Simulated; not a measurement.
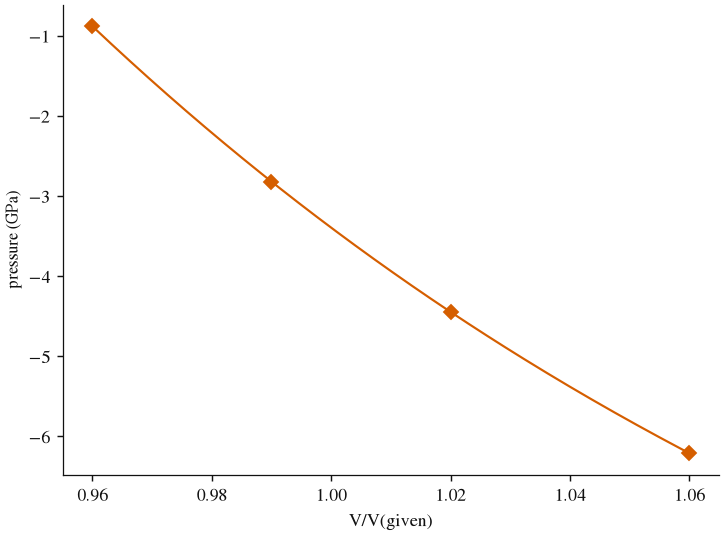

The plot gives the computed pressure against V/V(given).

Method: periodic Kohn-Sham DFT of a crystal at fixed atoms, scaled to the stated factor times the given cell; pressure positive in compression, energy less spherical unpolarised free atoms. Level: LDA.

### For which of these solids was it computed?
A. ZnSe, F-43m (No. 216), 22.8 Å³/atom
B. Re, Fm-3m (No. 225), 15.4 Å³/atom
C. MgB₂, P6/mmm (No. 191), 9.7 Å³/atom

A, ZnSe: pressure from −6.210 GPa to −0.882 GPa. The others give: Re, pressure from −38.4 GPa to −3.1 GPa; MgB₂, pressure from −14.7 GPa to 1.9 GPa.

For MgB₂, limits of the calculation: PAW files made with PBE; no gap: field gradients move with the k mesh; the atomic fractions, and in a volume scan the shape, are frozen while scaling, which makes layered, chain and framework solids too stiff.

For Re, limits of the calculation: cell far from its zero-pressure volume; no spin-orbit coupling on heavy atoms; the volumes run don't bracket the minimum of the energy, so any equilibrium value is extrapolated.

For ZnSe, limits of the calculation: PAW files made with PBE; the volumes run don't bracket the minimum of the energy, so any equilibrium value is extrapolated.

Run times: 20 timed runs behind this needed 1.8 to 16 s of wall time each (median 2.2 s), on one thread of various Arm Neoverse and Intel Xeon processors. Launch command of the longest: `dft run input.yaml --threads 1 --pin off --max-ram 6144MiB --backend cpu --events-out ev --progress --plain --runs-dir out`. The hosts were shared with other jobs. The program was a development build.
